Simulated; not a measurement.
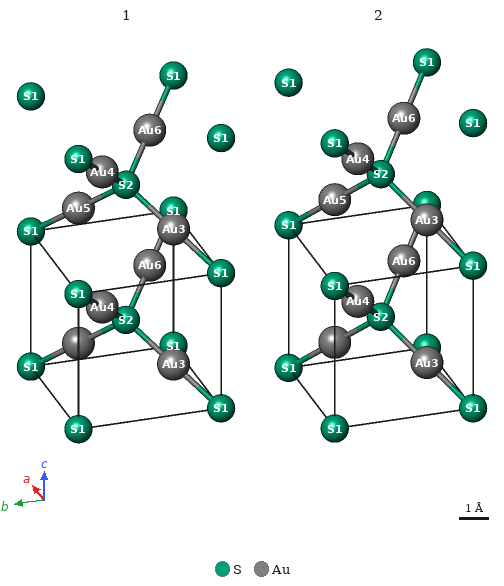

Two geometries of solid Au$_{2}$S (set up in Pn-3m): one is the relaxed structure, the other was perturbed away from it. Style: ball-and-stick. Shown: the cell of the calculation, repeated 1 × 1 × 2 with one cell outlined, from a free direction.

These are results of DFT PBEsol, scalar-relativistic, plane waves, PAW, not measurements. Settings: plane-wave cutoff 420 eV; k-point mesh 6 × 6 × 6; occupations gaussian; smearing width 0.02 eV; no spin polarisation.

Which is the distorted one, and what does the distortion cost?

Structure 2 is the perturbed one. Biaxial strain in the a–b plane, −3.0 %, is applied. The c axis and the atoms are relaxed. The energy rises by 1.8 meV per atom. The pressure goes from 0.0 to 0.2 GPa. The principal stresses (compression positive) are 0.0 GPa along c and 0.4 GPa across it. The gap on the k-mesh goes from 1.91 to 1.57 eV. Cell: a = b 5.237 → 5.080 Å (−3.0 %), c 5.237 → 5.527 Å (+5.6 %). Volume −0.7 %. The atoms keep their places relative to the cell (all moves are under 0.005 Å). The space group (tolerance 0.01 Å) goes from Pn-3m (No. 224) to P4_2/nnm (No. 134).

Wall time of the runs with 6 atoms in the input, where recorded: PBEsol single point, 6.2 s on one thread of Arm Neoverse V2; PBEsol cell relaxation, 81 s on one thread of Arm Neoverse V1. This isn't a like-for-like benchmark. The hosts were shared with other jobs. The program was a development build.
